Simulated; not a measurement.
```
Ge Si C
1.0
    -4.37973   -4.37973    4.37973
     4.37973   -4.37973   -4.37973
     4.37973    4.37973    4.37973
Ge Si C
1 15 16
Direct
  0.25000 0.75000 0.25000
  0.99845 0.75000 0.50066
  0.50066 0.49845 0.25000
  0.25000 0.49845 0.50066
  0.99934 0.49934 0.74779
  0.75000 0.75000 0.75000
  0.50066 0.75000 0.99845
  0.99845 0.00066 0.25000
  0.75000 0.25000 0.25000
  0.50155 0.25221 0.50155
  0.25000 0.25000 0.75000
  0.99934 0.24779 0.99934
  0.74779 0.49934 0.99934
  0.75221 0.00155 0.50155
  0.50155 0.00155 0.75221
  0.25000 0.00066 0.99845
  0.25000 0.49068 0.25000
  0.99960 0.49960 0.49871
  0.50040 0.24911 0.25000
  0.25000 0.24911 0.50040
  0.00129 0.25089 0.75089
  0.75089 0.50129 0.75089
  0.49871 0.49960 0.99960
  0.99068 0.75000 0.25000
  0.74911 0.00040 0.25000
  0.50932 0.00932 0.50932
  0.25000 0.00040 0.74911
  0.99960 0.99871 0.99960
  0.75089 0.25089 0.00129
  0.74911 0.75000 0.50040
  0.50040 0.75000 0.74911
  0.25000 0.75000 0.99068
```

Spin-polarised.

Level of theory: DFT PBE, scalar-relativistic, plane waves, PAW.

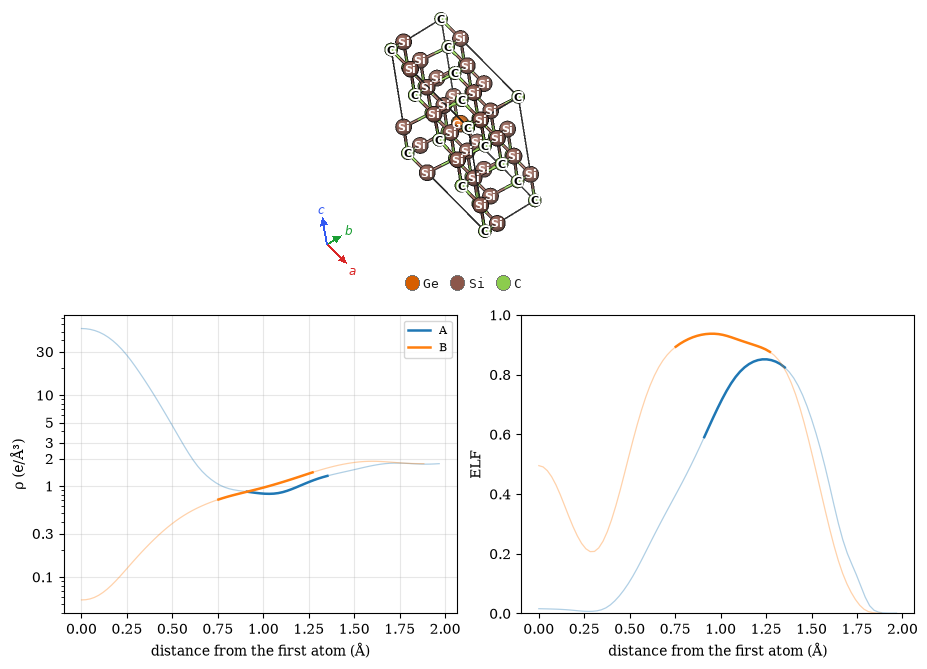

Si15GeC16 (cell charge −1, with a compensating background) (cell with a defect). Valence charge density (pseudo) and electron localisation function along straight lines between neighbouring atoms. Thin, pale parts lie inside the atomic spheres. The structure is drawn too.

Core electrons are frozen (PAW), and the valence fields are smoothed inside the atomic spheres.

**Which curve belongs to which contact (Ge–C and Si–C)? The first atom named is at distance zero.**

Curve A: Ge–C (1.97 Å): ρ at the midpoint is about 0.83 e/Å³; the ELF peaks at about 0.85 in the valence shell of C, 0.7 Å from its nucleus, and is about 0.70 at the midpoint. Curve B: Si–C (1.88 Å): ρ at the midpoint is about 0.9 e/Å³; the ELF peaks at about 0.95 between the atoms.

Cost: the PBE relaxation behind this (32 atoms in its input) took 23 s of wall time on 4 threads of Arm Neoverse V1, with a peak memory of 0.98 GiB. The command was `dft run input.yaml --threads 4 --pin off --max-ram 6144MiB --backend cpu --events-out ev --progress --plain --runs-dir out`. The host was shared with other jobs. The program was a development build.
